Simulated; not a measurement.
# C$_{20}$H$_{3}$N: single-point calculation

- system: C$_{20}$H$_{3}$N (slab, 24 atoms in the cell)
- method: DFT PBE+D3(BJ), scalar-relativistic, plane waves, PAW, no spin polarisation

The structure derives from an entry of the Crystallography Open Database. It belongs to a series of runs on one base structure; here: the whole at its places in the relaxed adsorbed structure.

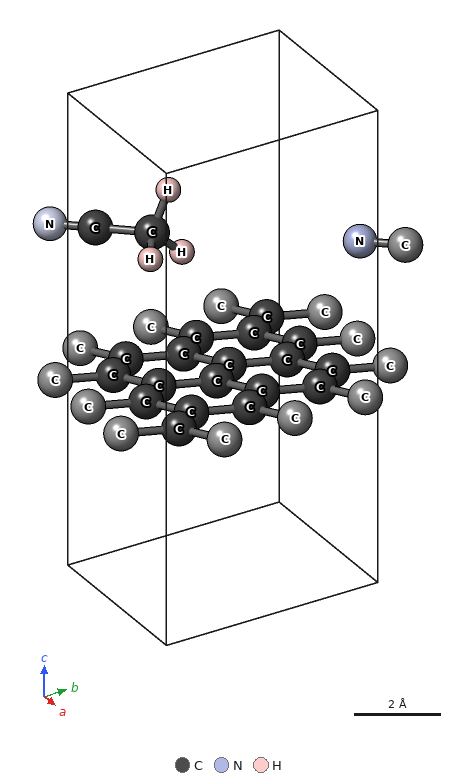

**Figure 1.** The structure (ball-and-stick view of the cell of the calculation, with the vacuum cut short, seen slightly off an axis; neighbours outside the cell are drawn fainter). Near neighbours in the crystal (not all of them lie inside the picture): C has 3 C at 1.42 to 1.43 Å; C has 1 C at 1.45 Å and 3 H at 1.10 Å; C has 1 C at 1.45 Å and 1 N at 1.16 Å; N has 1 C at 1.16 Å; H has 1 C at 1.10 Å.

### The input
```yaml
crystal:
  lattice:
    - [7.3951485247, 0.0, 0.0]
    - [-3.6975742623, 6.4043864871, 0.0]
    - [0.0, 0.0, 20.9919100066]
  atoms:
    - { symbol: C, position: [0.5555555556, 0.4444444444, 0.3810991948] }
    - { symbol: C, position: [0.556341102, 0.7783775239, 0.3812409419] }
    - { symbol: C, position: [0.5560610897, 0.1108570792, 0.3812410062] }
    - { symbol: C, position: [0.8895303385, 0.4449545505, 0.3812975891] }
    - { symbol: C, position: [0.8893278038, 0.7775867016, 0.3810493104] }
    - { symbol: C, position: [0.8887331907, 0.1109672308, 0.3809866276] }
    - { symbol: C, position: [0.2226581287, 0.4441889282, 0.3811740749] }
    - { symbol: C, position: [0.2221132498, 0.7777607509, 0.3812944432] }
    - { symbol: C, position: [0.2227899641, 0.1115459035, 0.3808706619] }
    - { symbol: C, position: [0.4445061151, 0.2223888716, 0.3809962063] }
    - { symbol: C, position: [0.4447735621, 0.5552657303, 0.3812012473] }
    - { symbol: C, position: [0.445282423, 0.8892401671, 0.3813186569] }
    - { symbol: C, position: [0.778083896, 0.2218263222, 0.3812248051] }
    - { symbol: C, position: [0.7786682581, 0.5560347763, 0.3812106424] }
    - { symbol: C, position: [0.7778775805, 0.8890787383, 0.3810126051] }
    - { symbol: C, position: [0.1118010109, 0.2225040865, 0.3809136328] }
    - { symbol: C, position: [0.1111412828, 0.555749554, 0.3813362779] }
    - { symbol: C, position: [0.1112501463, 0.8884584876, 0.3810455709] }
    - { symbol: C, position: [0.3073963522, 0.2551265068, 0.5430161861] }
    - { symbol: C, position: [0.0911220202, 0.0879875557, 0.540624183] }
    - { symbol: "N", position: [-0.0818455791, -0.0456767998, 0.5386758794] }
    - { symbol: H, position: [0.3520419949, 0.311545316, 0.5920643835] }
    - { symbol: H, position: [0.4106947837, 0.1990974742, 0.525592998] }
    - { symbol: H, position: [0.3298824357, 0.386311996, 0.5129456446] }
basis:
  ecutwfc: 420
kpoints:
  mp_grid: { grid: [3, 3, 1] }
hamiltonian:
  xc: pbe
  dispersion: d3bj
scf:
  occupations: { method: gaussian, width: 0.05 }
output:
  forces: true
  eigenvalues: true
  write_density: true
  volumetric_format: npy
efield:
  axis: 3
  dipole_correction: true
  ramp_width: 0.04
```

Run on 2 threads of Arm Neoverse V1, 24 GiB of memory available, shared host.

Launch command:
```bash
dft run input.yaml --threads 2 --pin off --max-ram 6144MiB --backend cpu --events-out ev --progress --plain --runs-dir out
```

### The program's output
```
Engine: dft, aarch64-unknown-linux-gnu
Pseudopotentials: kind: paw
Pseudopotential: C, paw, valence charge 4, recommended cutoff 420 eV (normal), C.paw
Pseudopotential: N, paw, valence charge 5, recommended cutoff 420 eV (normal), N.paw
Pseudopotential: H, paw, valence charge 1, recommended cutoff 420 eV (normal), H.paw
Functional definition: PBE
  parameter kappa = 0.804
  parameter beta = 0.06672455060314922
  exchange = pbe_x(kappa = kappa, mu = beta*pi^2/3)
  correlation = pbe_c(beta = beta)
Crystal: 24 atoms, lattice volume = 994.206 Å³
Basis set: ecut = 420 eV, 19463 PW (Γ), exchange–correlation on 100×100×288 points (8 copies of the dense FFT grid, shifted against one another)
Bands: 68, of which v1, the nominal top of the filled ones, is band 44 counted from 1 (43 counted from 0)
Symmetry: 1 space group operations
Space group: P1 (ITA 1), of the structure as read, at distance tolerance 1.0e-4 Å
k-points: 5 of 9 (time reversal used)
Non-local potential: C, projectors of the file, l = 0: 2, l = 1: 2, l = 2: 1
Non-local potential: N, projectors of the file, l = 0: 2, l = 1: 2, l = 2: 1
Non-local potential: H, projectors of the file, l = 0: 2, l = 1: 1
PAW form: soft (Blöchl's): semilocal exchange-correlation on the pseudo side does not see the compensation charge
PAW one-centre angular grid: C, 110 points (default); XC on 64 Gauss nodes
PAW one-centre angular grid: N, 110 points (default); XC on 64 Gauss nodes
PAW one-centre angular grid: H, 110 points (default); XC on 64 Gauss nodes
Initial density: superposition of atomic densities (neutral atoms: chi_scale 0, normalization atom), corrected by the library's trained network
Initial wavefunctions: pseudopotential atomic-orbital guess
Functional: x = pbe(κ = 0.804, μ = 0.2195149727645171), c = pbe(β = 0.06672455060314922)
SCF iter   1: F=—  HF=-5452.102969 eV  |F-HF|=—  |Δ(HF+E_count)|=         —  Δρ=2.43e-3  dr2=8.52e-2  ethr=1.77e-3  p=-0.069 e·Å  D=-1.25e-2 V/Å  ΔV_dip=0.26 eV  dr2_dipole=1.27e-3  V_vac-E_F(+/−)=4.63/4.36 eV  ⟨swp⟩=11.2  Hψ=2149  notcnv=0  defer=49
efield: sawtooth ramp at fractional position 0.9665 (placed from the atoms, in the widest stretch of the axis that holds none; the zero of the levels goes with the place), width 0.0400; the density the first Hamiltonian is built on has a dipole p = -0.069 e·Å; the dipole correction subtracts the counter field D = -1.25e-2 V/Å, which shifts the + side's vacuum level by +0.26 eV against the − side's; the planar-averaged density in the ramp window peaks in size at 1.3e-5 e/Å³
preconditioner: auto → LDOS  [insulator: Δε(μ)=0.072 eV  Ē_g=13.980 eV  σ=0.050 eV  W_gap=0.69  n_scr=108 (ndim 8)  ℏωp=11.0 eV  f_vac=0.731  D(μ)=5.34/eV (n_scr^D=12)  ε∞_Penn≈1.6  β→1.0]
SCF iter   2: F=—  HF=-5452.174375 eV  |F-HF|=—  |Δ(HF+E_count)|=   7.14e-2  Δρ=5.61e-3  dr2=3.97e-1  ethr=9.69e-5  p=0.023 e·Å  D=4.12e-3 V/Å  ΔV_dip=-0.09 eV  dr2_dipole=4.05e-5  V_vac-E_F(+/−)=4.18/4.26 eV  ⟨swp⟩=3.2  Hψ=719  notcnv=0  defer=86
SCF iter   3: F=—  HF=-5452.112474 eV  |F-HF|=—  |Δ(HF+E_count)|=   6.19e-2  Δρ=2.50e-3  dr2=8.06e-2  ethr=9.69e-5  p=0.014 e·Å  D=2.49e-3 V/Å  ΔV_dip=-0.05 eV  dr2_dipole=2.05e-6  V_vac-E_F(+/−)=4.21/4.26 eV  ⟨swp⟩=3.0  Hψ=569  notcnv=0  defer=86
SCF iter   4: F=—  HF=-5452.097664 eV  |F-HF|=—  |Δ(HF+E_count)|=   1.48e-2  Δρ=5.96e-4  dr2=4.53e-3  ethr=9.16e-5  p=0.013 e·Å  D=2.37e-3 V/Å  ΔV_dip=-0.05 eV  dr2_dipole=1.87e-6  V_vac-E_F(+/−)=4.21/4.26 eV  ⟨swp⟩=2.8  Hψ=658  notcnv=0  defer=77
SCF iter   5: F=—  HF=-5452.096930 eV  |F-HF|=—  |Δ(HF+E_count)|=   7.34e-4  Δρ=1.31e-4  dr2=3.33e-4  ethr=5.15e-6  p=0.014 e·Å  D=2.64e-3 V/Å  ΔV_dip=-0.06 eV  dr2_dipole=1.19e-7  V_vac-E_F(+/−)=4.20/4.25 eV  ⟨swp⟩=2.0  Hψ=493  notcnv=0  defer=77
SCF iter   6: F=—  HF=-5452.096933 eV  |F-HF|=—  |Δ(HF+E_count)|=   3.39e-6  Δρ=4.65e-5  dr2=4.53e-5  ethr=3.78e-7  p=0.015 e·Å  D=2.72e-3 V/Å  ΔV_dip=-0.06 eV  dr2_dipole=8.68e-9  V_vac-E_F(+/−)=4.19/4.25 eV  ⟨swp⟩=2.0  Hψ=400  notcnv=0  defer=77
SCF iter   7: F=—  HF=-5452.097148 eV  |F-HF|=—  |Δ(HF+E_count)|=   2.15e-4  Δρ=1.78e-5  dr2=5.77e-6  ethr=5.15e-8  p=0.015 e·Å  D=2.72e-3 V/Å  ΔV_dip=-0.06 eV  dr2_dipole=1.53e-8  V_vac-E_F(+/−)=4.19/4.25 eV  ⟨swp⟩=2.6  Hψ=520  notcnv=0  defer=77
SCF iter   8: F=—  HF=-5452.097151 eV  |F-HF|=—  |Δ(HF+E_count)|=   3.04e-6  Δρ=6.49e-6  dr2=6.24e-7  ethr=6.56e-9  p=0.015 e·Å  D=2.66e-3 V/Å  ΔV_dip=-0.06 eV  dr2_dipole=1.56e-9  V_vac-E_F(+/−)=4.19/4.25 eV  ⟨swp⟩=2.0  Hψ=408  notcnv=0  defer=77
SCF iter   9: F=-5452.097152 eV  HF=-5452.097152 eV  |F-HF|=2.42e-7  |Δ(HF+E_count)|=   1.12e-6  Δρ=2.68e-6  dr2=9.65e-8  ethr=1.14e-10  p=0.015 e·Å  D=2.68e-3 V/Å  ΔV_dip=-0.06 eV  dr2_dipole=5.91e-10  V_vac-E_F(+/−)=4.19/4.25 eV  ⟨swp⟩=26.6  Hψ=2894  notcnv=0
SCF 1 converged in 9 iterations: F = -5452.097152 eV  dr2 = 9.65e-8
  greatest PAW one-centre occupation: 0.841 electrons in one spin orbital (limit 2), on the N atom at site 20 (counted from 0), in its partial waves of l = 0
```

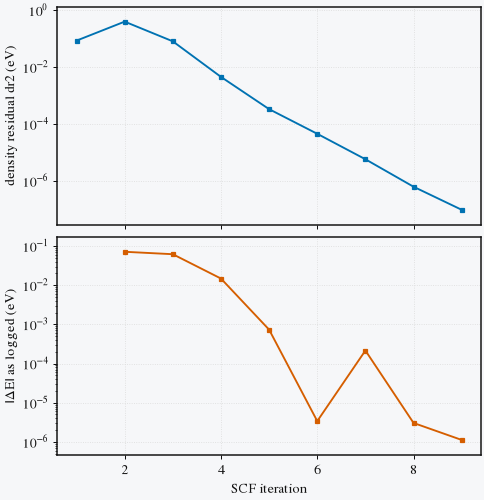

**Figure 2.** Convergence of the self-consistent field: density residual dr2 and size of the energy change against the SCF iteration. The residual comes down, with one marked jump up, by a factor of about 5, at step 2.

```
SCF converged after 9 iterations
Free energy (F): -5452.097152 eV
Harris-Foulkes:  -5452.097152 eV  (|F-HF|=2.42e-7)
Internal energy: -5452.089849 eV  (E = F + TS)
E sigma→0 (E₀):  -5452.093501 eV
Entropy (-TS):   -0.007303 eV (-0.304 meV/atom)
Fermi energy:    -2.095686 eV
Dipole field:    D = 0.002664 V/Å  (p = 0.014639 e·Å, saw-weighted, corrected)
Work function:   Φ+ = 4.1940 eV   Φ− = 4.2499 eV
Levels:          The Fermi level and band energies are counted from a zero that moves with the ramp; work functions are not
--- Per-component energies (eV) ---
  E_band       = -978.632733
  E_kinetic    = 1982.176800
  E_local      = -36983.930393  (includes V_loc(G=0)·N_el)
  E_nonlocal   = 599.294799
  E_hartree    = 17437.540315
  E_xc         = -1043.290534
  E_vxc        = -1294.217546  (∫ρ·V_xc dr)
  E_paw        = -2115.933321  (= ΣΔE_a)
  E_vpaw       = -157.427221  (= ΣTr[D̂ρ^β])
  E_aug_tail   = -0.003812  (compensation charges beyond the density's cutoff)
  E_efield     = 0.000020  (sawtooth field / dipole correction)
  E_vefield    = 0.375250  (∫n·V_field dr)
  E_ewald      = 14673.996556
  E_disp       = -1.940280  (pairwise vdW)
  E_smearing   = -0.007303  (= −TS)
  E_closure    = 0.000000  (closes the sum)
  Σ components = -5452.097152   (vs F -5452.097152, Δ=0.00e0)
--- Forces (eV/Å), atoms counted from 1 ---
  atom   1  C     -0.00086617    -0.00069927     0.00434162
  atom   2  C     -0.00267902     0.00169662     0.00004471
  atom   3  C      0.00291239     0.00192335     0.00022690
  atom   4  C     -0.00296010     0.00138075     0.00001979
  atom   5  C      0.00315468     0.00223790    -0.00067183
  atom   6  C      0.00074339    -0.00387660    -0.00113829
  atom   7  C      0.00144358     0.00217573    -0.00042193
  atom   8  C      0.00006245    -0.00386568     0.00018743
  atom   9  C     -0.00363098    -0.00025824    -0.00098405
  atom  10  C      0.00134303     0.00331317    -0.00102298
  atom  11  C     -0.00269152     0.00043026    -0.00066121
  atom  12  C      0.00343910    -0.00155487     0.00016938
  atom  13  C     -0.00314415    -0.00164140     0.00039079
  atom  14  C      0.00249813    -0.00122959    -0.00019249
  atom  15  C      0.00040008     0.00363664    -0.00080968
  atom  16  C      0.00139892    -0.00348746    -0.00148521
  atom  17  C     -0.00010180     0.00361193     0.00003348
  atom  18  C     -0.00437340    -0.00121509    -0.00055629
  atom  19  C      0.01190595     0.01061540     0.00672571
  atom  20  C     -0.01013870    -0.00736641     0.00265838
  atom  21  N      0.01388601     0.01391647     0.00239510
  atom  22  H     -0.00507353    -0.01170883    -0.02580601
  atom  23  H     -0.01660692     0.00841254     0.00703433
  atom  24  H      0.00922658    -0.01635315     0.00994883
  max |Σ_I F_I| component: 4.26e-4 eV/Å
--- Band table (eV; the first three rows and the last of 5) ---
  k-point 0: bands = ["-21.6242", "-20.3661", "-19.0805", "-19.0576", "-19.0397", "-19.0298", "-19.0210", "-19.0085", "-17.0561", "-14.7259", "-14.7237", "-14.6763", "-14.6742", "-12.6793", "-12.6574", "-11.7637", "-11.7587", "-11.7470", "-11.7436", "-11.7040", "-11.6977", "-10.5264", "-9.7934", "-9.1353", "-9.0819", "-7.9289", "-7.9155", "-7.8855", "-7.8781", "-7.8702", "-7.8635", "-6.8255", "-6.7503", "-6.7346", "-6.7264", "-6.7162", "-6.7062", "-6.4202", "-5.9105", "-5.8302", "-5.1419", "-5.1337", "-2.1362", "-2.1287", "-2.0629", "-2.0549", "0.9708", "1.5384", "1.7568", "1.7781", "2.2227", "2.7731", "2.7891", "2.8088", "2.8131", "2.8247", "2.8591", "2.9385", "3.3141", "3.9764", "4.2045", "4.2815", "4.4641", "4.6346", "4.7535", "4.8313", "4.9715", "5.0481"]
  k-point 1: bands = ["-21.3331", "-20.4685", "-20.3613", "-19.6209", "-19.5904", "-17.9447", "-17.9172", "-17.1386", "-17.0543", "-16.3680", "-16.3469", "-14.4790", "-13.9044", "-13.8815", "-13.0367", "-13.0077", "-11.2624", "-11.2458", "-10.5175", "-10.2868", "-10.2394", "-9.5061", "-9.1523", "-9.1265", "-9.1190", "-9.0397", "-8.8040", "-8.4573", "-8.3159", "-8.2597", "-8.2205", "-7.3613", "-7.3424", "-6.8685", "-6.4937", "-6.2536", "-5.9446", "-5.9298", "-5.7122", "-5.5251", "-5.4784", "-4.8699", "-3.9029", "-3.8868", "-0.3935", "-0.3776", "0.1226", "1.2046", "1.2277", "1.3777", "1.7827", "1.8559", "2.0365", "2.5857", "2.6562", "3.1709", "3.2593", "3.5958", "3.6601", "3.8786", "4.0016", "4.0431", "4.0810", "4.2643", "4.3768", "4.5150", "4.7328", "4.9043"]
  k-point 2: bands = ["-21.3331", "-20.4681", "-20.3618", "-19.6207", "-19.5905", "-17.9445", "-17.9173", "-17.1387", "-17.0544", "-16.3680", "-16.3467", "-14.4787", "-13.9046", "-13.8817", "-13.0369", "-13.0078", "-11.2624", "-11.2457", "-10.5169", "-10.2873", "-10.2399", "-9.5037", "-9.1423", "-9.1257", "-9.1202", "-9.0527", "-8.8034", "-8.4579", "-8.3241", "-8.2588", "-8.2202", "-7.3478", "-7.3360", "-6.8694", "-6.4989", "-6.2525", "-5.9524", "-5.9412", "-5.7134", "-5.5077", "-5.4739", "-4.8755", "-3.9000", "-3.8868", "-0.3948", "-0.3757", "0.1216", "1.1956", "1.2351", "1.3613", "1.7758", "1.8059", "2.0258", "2.5608", "2.6278", "3.1701", "3.2579", "3.6209", "3.6866", "3.8579", "4.0058", "4.0434", "4.0794", "4.1628", "4.3678", "4.6130", "4.7673", "4.8879"]
  k-point 4: bands = ["-21.3331", "-20.4694", "-20.3606", "-19.6205", "-19.5906", "-17.9447", "-17.9174", "-17.1367", "-17.0551", "-16.3679", "-16.3472", "-14.4807", "-13.9037", "-13.8812", "-13.0359", "-13.0072", "-11.2627", "-11.2464", "-10.5245", "-10.2847", "-10.2375", "-9.5110", "-9.1650", "-9.1271", "-9.1203", "-9.0268", "-8.8069", "-8.4548", "-8.2975", "-8.2620", "-8.2229", "-7.3822", "-7.3410", "-6.8650", "-6.4786", "-6.2580", "-5.9703", "-5.9112", "-5.7076", "-5.5200", "-5.4575", "-4.8737", "-3.8996", "-3.8863", "-0.3946", "-0.3779", "0.1181", "1.1935", "1.2304", "1.3467", "1.6740", "1.8089", "2.0630", "2.5891", "2.7215", "3.1673", "3.3086", "3.5127", "3.6352", "3.7822", "3.9645", "4.0459", "4.0852", "4.3096", "4.4300", "4.4718", "4.7699", "4.8549"]
```

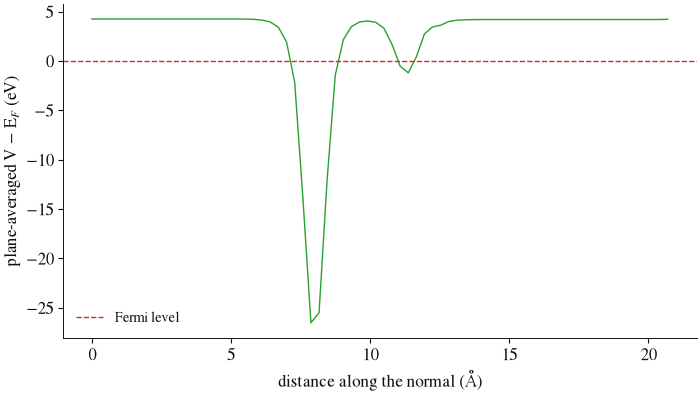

**Figure 3.** Plane average of the electrostatic potential energy of an electron across the cell, from the Fermi level. The vacuum level lies 4.19 eV above the Fermi level on the upper side and 4.25 eV on the lower.

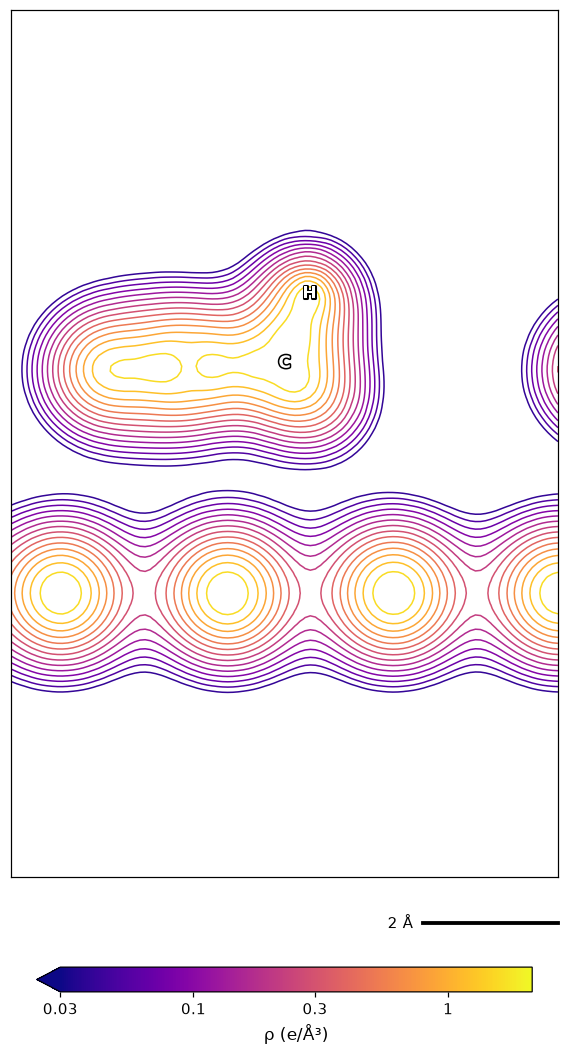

**Figure 4.** Valence electron density on the (11̄0) plane of the calculation cell, a cut from vacuum to vacuum. The section cuts through C and H sites. C–H (1.10 Å): ρ is about 1.9 e/Å³ halfway. The density dies away to nearly zero in the vacuum. The fields are those of the smooth PAW valence density.

### Key numbers

| quantity | value |
| --- | --- |
| outcome | converged |
| electrons treated | 88 |
| free energy | −5452.0972 eV |
| vacuum level above the Fermi level, top face | 4.19 eV |
| vacuum level above the Fermi level, bottom face | 4.25 eV |
| Fermi energy | −2.096 eV |
| gap on the k-point mesh | 0.07 eV |
| vacuum level above the Fermi level (upper face) | 4.19 eV |
| largest force (length of the vector) | 0.029 eV/Å |
| wall time | 25 s (CPU time 49 s) |
| peak memory | 1.1 GiB |
